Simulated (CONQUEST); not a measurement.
Converge calculation of TaC

- system: TaC (4 atoms in the cell)
- method: Kohn-Sham DFT of a periodic cell, PBE, PseudoDojo NC PBE, no spin polarisation (CONQUEST 1.3)

The structure derives from an entry of the Crystallography Open Database. It belongs to a series of runs on one base structure; here: scf_tolerance = 1e-05.

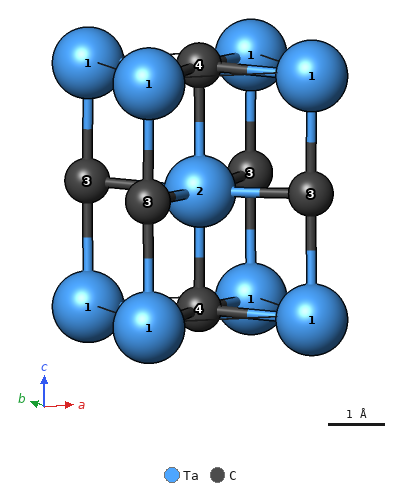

**Figure 1.** The structure as given in the input (ball-and-stick view of the cell of the calculation, seen slightly off an axis; atoms are numbered from 1 in the order of the input).

Input:
```
IO.Title TaC
IO.Coordinates coords.dat
IO.FractionalAtomicCoords T
IO.Iprint 2
IO.Iprint_init 1
General.NumberOfSpecies 2
General.PseudopotentialType hamann
AtomMove.TypeOfRun static
AtomMove.FullStress T
Grid.GridCutoff 120
DM.SolutionMethod diagon
Diag.MPMesh T
Diag.GammaCentred T
Diag.MPMeshX 5
Diag.MPMeshY 5
Diag.MPMeshZ 4
Diag.kT 0.00183747
minE.SCTolerance 1e-05
SC.MaxIters 100
IO.AtomChargeOutput T
%block ChemicalSpeciesLabel
1 180.950 Ta
2 12.010 C
%endblock
```

Hardware: 1 thread of AMD EPYC (Zen 3), 24 GiB of memory available, shared host.

Launched with:
```bash
OMP_NUM_THREADS=1 Conquest
```

Output:
```
Simulation cell dimensions:     5.9409 a0 x     5.9409 a0 x     8.4017 a0

      Atomic coordinates (a0)
         Atom         X         Y         Z  Species
            1    0.0997    5.8690    8.2471        1
            2    3.0702    2.8985    4.0463        1
            3    0.1067    0.0405    4.1741        2
            4    3.0771    3.0110    8.3750        2

         Monkhorst-Pack mesh:   5 x   5 x   4 gamma-centred
        This calculation includes non-local pseudopotentials,
         with a maximum core radius of      7.79231071

    Job title: TaC
    Job to be run: static calculation

    Ground state search:
      Support functions represented with PAO basis
      1:1 PAO to SF mapping
      Non-spin-polarised electrons
      Solving for the K matrix using diagonalisation
      Using Fermi-Dirac smearing

    Integration grid size:     32 x   32 x   48

    Integration grid spacing:  0.186 a0 x 0.186 a0 x 0.175 a0

    Number of species:  2
    --------------------------------------------------------
    |   #  mass (au)  Charge (e)  SF Rad (a0)  NSF  Label  |
    --------------------------------------------------------
    |   1    180.950      13.000        7.983   19  Ta     |
    |   2     12.010       4.000        6.498   13  C      |
    --------------------------------------------------------
          SCF tolerance:                 0.00001000
          SCF iterations:               100

    The functional used will be GGA PBE96

           radial cut-off to be used is taken to be max PAO cut-off radius for this species:    7.792311

           greatest ang. mom. for making density from PAOs:  2

           radial cut-off to be used is taken to be max PAO cut-off radius for this species:    6.247137

           greatest ang. mom. for making density from PAOs:  2
    Minimum blocs/proc is      768. Maximum blocs/proc is      768
    set_atom_dens: In set_atomic_density, electrons :      34.000000000000
 matrix_size & matrix_size_padH =           64          64

    Screened ion int: energy:     -96.774021831285 Ha

    new_SC_potl: Starting.  Tolerance:  0.10000E-04

    PulayMixSC: Starting Pulay mixing, A_up =  0.500 A_dn =  0.500
    PulayMixSC: Spin non-polarised calculation.
          Harris-Foulkes Energy            :      -142.451160920469192 Ha
          GroundState Energy (E-(1/2)TS)   :      -142.451377019277658 Ha
          Free Energy (E-TS)               :      -142.451593118086123 Ha
          DFT Total Energy                 :      -141.987899007041335 Ha
          Total number of electrons        :        34.000000000000043
    PulayMixSC: Pulay iteration     1 residual:              0.83165E-02
          Harris-Foulkes Energy            :      -142.351714311410944 Ha
          GroundState Energy (E-(1/2)TS)   :      -142.351957423905333 Ha
          Free Energy (E-TS)               :      -142.352200536399721 Ha
          DFT Total Energy                 :      -142.191962177975398 Ha
          Total number of electrons        :        34.000002400290654
    PulayMixSC: Pulay iteration     2 residual:              0.52944E-02
          Harris-Foulkes Energy            :      -142.302686695470356 Ha
          GroundState Energy (E-(1/2)TS)   :      -142.302751361866910 Ha
          Free Energy (E-TS)               :      -142.302816028263464 Ha
          DFT Total Energy                 :      -142.302395225948743 Ha
          Total number of electrons        :        34.000005522972572
    PulayMixSC: Pulay iteration     3 residual:              0.78270E-03
          Harris-Foulkes Energy            :      -142.302617374003859 Ha
          GroundState Energy (E-(1/2)TS)   :      -142.302682074783746 Ha
          Free Energy (E-TS)               :      -142.302746775563634 Ha
          DFT Total Energy                 :      -142.302290993724000 Ha
          Total number of electrons        :        34.000010849517373
    PulayMixSC: Pulay iteration     4 residual:              0.25688E-03
          Harris-Foulkes Energy            :      -142.302471849391338 Ha
          GroundState Energy (E-(1/2)TS)   :      -142.302538208215310 Ha
          Free Energy (E-TS)               :      -142.302604567039282 Ha
          DFT Total Energy                 :      -142.302460877964904 Ha
          Total number of electrons        :        34.000009251021915
    PulayMixSC: Pulay iteration     5 residual:              0.52423E-04
          Harris-Foulkes Energy            :      -142.302464714949451 Ha
          GroundState Energy (E-(1/2)TS)   :      -142.302531090101780 Ha
          Free Energy (E-TS)               :      -142.302597465254109 Ha
          DFT Total Energy                 :      -142.302464653126776 Ha
          Total number of electrons        :        34.000008908464366
    PulayMixSC: Pulay iteration     6 residual:              0.43187E-05
    PulayMixSC: Reached SCF tolerance of  0.43187E-05 after      6 iterations
      | Number of electrons      =        34.000009
      |* band energy as 2Tr[K.H] =       -37.516830372759237 Ha
      |  screened ion-ion energy =       -96.774021831284955 Ha
      |  Ha correction           =         0.758923635513141 Ha
      |  XC correction           =        -8.770426257513373 Ha
      | GS Energy as E-(1/2)TS   =      -142.302531090101780 Ha
      | Free Energy as E-TS      =      -142.302597465254109 Ha
      |* Harris-Foulkes energy   =      -142.302464714949451 Ha
      |* DFT total energy        =      -142.302464653126776 Ha
      |  estimated accuracy      =        -0.000000061822675 Ha

    force: Forces on atoms (Ha/a0)
    force:  Atom   X              Y              Z
    force:     1   0.0008937552   0.0141254515   0.0207073440
    force:     2   0.0008937552   0.0141254515   0.0207073440
    force:     3  -0.0009421398  -0.0141927132  -0.0201064762
    force:     4  -0.0009421398  -0.0141927132  -0.0201064762

    force: Maximum force :        0.02070734(Ha/a0) on atom         2 in z direction
    force: Force Residual:        0.02485671 Ha/a0
    force: Total stress:         -7.62814393    -0.19049970     0.01626689 GPa
                            -0.19049970    -7.35453520     0.23247694
                             0.01626689     0.23247694   -15.43805500
    force: Average pressure:     10.14024471 GPa

    force: Finished force
    get_E_and_F: Change in energy during last step of electronic optimisation:  0.71344E-05

    BIBLIOGRAPHY: Please consider citing the following references in the conquest.bib file

    CONQUEST:         Bowler2002pt, Miyazaki2004, Nakata2020
    Basis:            Bowler2019
    DM:               Bowler:2006xr
    Pseudopotentials: Hamann2013, Bowler2019
    XC functional:    Perdew1996
```

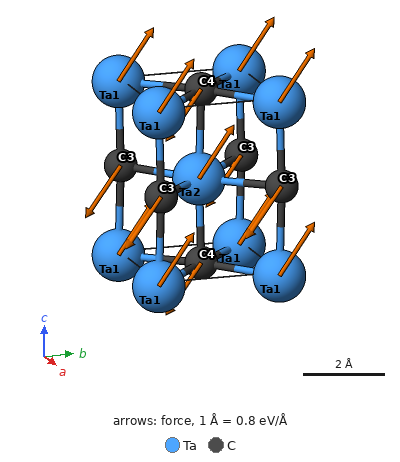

**Figure 2.** Forces on the atoms as orange arrows (ball-and-stick view of the cell of the calculation, seen slightly off an axis; atoms are numbered from 1 in the order of the input). The largest act on Ta1, Ta2 (1.29 eV/Å); C3, C4 (1.27 eV/Å). The geometry is not a stationary point of this energy.

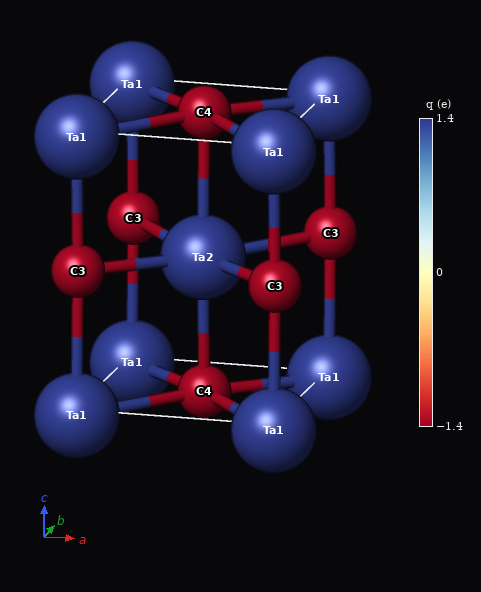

**Figure 3.** Mulliken charges, as the colour of each atom (ball-and-stick view of the cell of the calculation, seen slightly off an axis; atoms are numbered from 1 in the order of the input). By element: Ta +1.34 and C −1.34 e.

Results in brief:

```json
{"quantity": "outcome", "value": "converged"}
{"quantity": "space group (tolerance 0.01 Å)", "value": "Cm (8)"}
{"quantity": "electrons treated", "value": "34"}
{"quantity": "free energy", "value": "−3872.2509 eV"}
{"quantity": "Fermi energy of the self-consistent step", "value": "−6.235 eV"}
{"quantity": "gap on the k-point mesh", "value": "none (metallic)"}
{"quantity": "pressure", "value": "10.14 GPa"}
{"quantity": "largest force (length of the vector)", "value": "1.290 eV/Å"}
{"quantity": "wall time", "value": "66 s"}
{"quantity": "peak memory", "value": "0.78 GiB"}
```

Remarks:

Spin–orbit coupling is left out, which matters for Ta.
